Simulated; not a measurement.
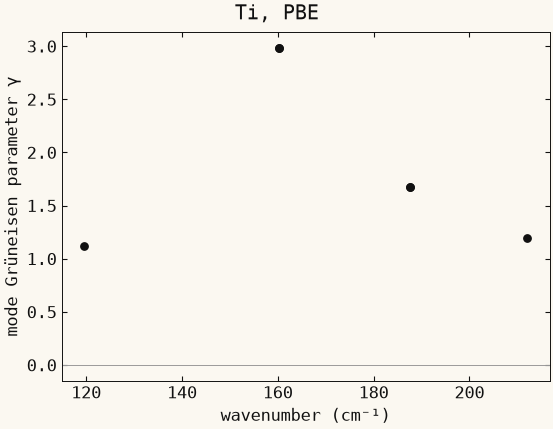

The picture above shows the mode Grüneisen parameters against frequency for Ti, space group P6/mmm (No. 191).

Starting cell:
```xyz
3
Lattice="4.5896 0.0000 0.0000 -2.2948 3.9747 0.0000 0.0000 0.0000 2.8296" Properties=species:S:1:pos:R:3 pbc="T T T"
Ti    0.0000    0.0000    0.0000
Ti    0.0000    2.6498    1.4148
Ti    2.2948    1.3249    1.4148
```

Computed with an electronic-structure code: mode Grüneisen parameters, minus d ln(frequency) over d ln(volume), from cells at 0.98 and 1.02 times the rest volume with shape and atoms relaxed, modes matched by rank; plane waves with PAW datasets, Γ-centred k mesh. Level: PBE, no spin polarisation.

```
       setting            value
   wave cutoff           420 eV
        k mesh         12×12×14
   occupations      Fermi–Dirac
smearing width          0.15 eV
 phonon method  linear response
        q mesh            1×1×1
```

What range do the mode Grüneisen parameters cover, and does any mode soften under pressure?

Answer. They run from 1.12 to 2.98; none is negative, so every mode shown stiffens under compression.

Limits of the calculation: bands taken in; metal sensitive to the k mesh.

Wall-clock times: PBE fixed-volume relaxation (2 runs, 3 atoms), 19 to 23 s each; PBE cell relaxation (3 atoms), 28 s; PBE phonon run (3 runs), 97 s to 1.7 min each. They ran on one thread of Intel Xeon 6975P-C (Granite Rapids). This isn't a like-for-like benchmark. The hosts were shared, so the times are rough. The program was a development build.
